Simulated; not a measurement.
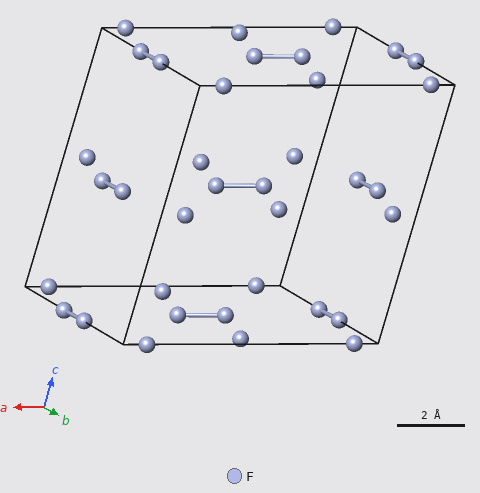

Starting frame of a dynamics run of a 16-atom cell of F (set up in Cmce). Style: ball-and-stick. Shown: the simulation cell, from a free direction.

These are results of DFT PBEsol, scalar-relativistic, plane waves, PAW, not measurements.

Input file:
```yaml
crystal:
  lattice:
    - [0.0, 4.1977017765, 6.3969079696]
    - [0.0, 4.1977017765, -6.3969079696]
    - [-7.1037585515, -4.1977017765, 0.0]
  atoms:
    - { symbol: F, position: [0.0917355, 0.9957225, 0.0] }
    - { symbol: F, position: [0.0917355, 0.9957225, 0.5] }
    - { symbol: F, position: [0.5917355, 0.4957225, 0.0] }
    - { symbol: F, position: [0.5917355, 0.4957225, 0.5] }
    - { symbol: F, position: [0.5042775, 0.9082645, 1.0] }
    - { symbol: F, position: [0.5042775, 0.9082645, 0.5] }
    - { symbol: F, position: [0.0042775, 0.4082645, 0.0] }
    - { symbol: F, position: [0.0042775, 0.4082645, 0.5] }
    - { symbol: F, position: [0.4957225, 0.0917355, 0.0] }
    - { symbol: F, position: [0.4957225, 0.0917355, 0.5] }
    - { symbol: F, position: [0.9957225, 0.5917355, 1.0] }
    - { symbol: F, position: [0.9957225, 0.5917355, 0.5] }
    - { symbol: F, position: [0.9082645, 0.0042775, 0.0] }
    - { symbol: F, position: [0.9082645, 0.0042775, 0.5] }
    - { symbol: F, position: [0.4082645, 0.5042775, 0.0] }
    - { symbol: F, position: [0.4082645, 0.5042775, 0.5] }
basis:
  ecutwfc: 420
kpoints:
  mp_grid: { grid: [2, 2, 2], shift: [0.5, 0.5, 0.5] }
hamiltonian:
  xc: pbesol
scf:
  occupations: { method: fermi_dirac, width: 0.0388 }
  lower_state_search: "off"
  convergence: { dr2_threshold: 1.0e-07 }
output:
  forces: true
  stress: true
md:
  timestep: 4.0
  n_steps: 27
  ensemble: nvt_langevin
  temperature: 450.0
  initial_velocities: maxwell_boltzmann
  seed: 3991
  friction: 0.05
```

Launched with:
```bash
dft run input.yaml --threads 4 --pin off --max-ram 5120MiB --backend cpu --events-out ev --progress --plain --runs-dir out
```

Q: What does the trajectory do?

A: Over the second half the temperature averages 378 K (spread ±73 K). The potential energy in the second half lies on average 5.5 meV per atom above the first frame. The mean pressure there is −0.3 GPa. Root-mean-square distances from the starting positions over the second half, with the common drift of all atoms taken out: F 0.30 Å. The heavy atoms stay within a fraction of a molecule's size of their starting places; so short a run doesn't tell a liquid from a solid. The time step of 4 fs is long for the fastest vibrations here (lightest element fluorine).

Along the run:

```csv
time (fs),potential energy (meV/atom),T (K),p (GPa)
0.0,0.0,422,-1.5
8.0,0.3,326,0.8
16.0,-2.3,331,1.3
24.0,7.2,451,-0.3
32.0,0.4,484,-0.2
40.0,-1.7,467,0.5
48.0,-4.3,439,0.2
56.0,7.8,268,-0.8
64.0,5.7,322,-0.4
72.0,3.1,442,0.8
80.0,10.7,334,0.0
88.0,-0.9,431,-0.5
96.0,6.8,380,-0.6
104.0,5.6,427,-1.0
```

The paths of the atoms:

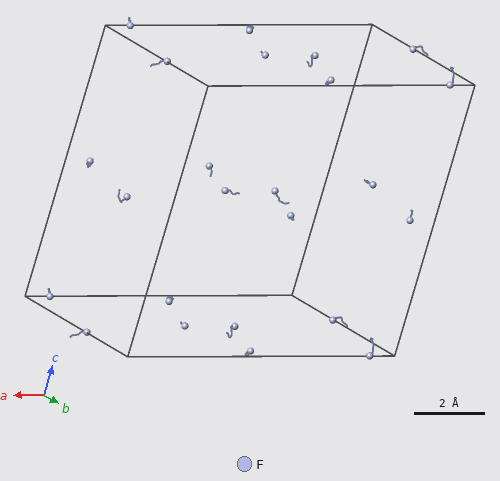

Time and hardware: the PBEsol dynamics run behind this (16 atoms in its input) needed 1.7 min of wall time on 4 threads (processor not recorded). The program was a development build.
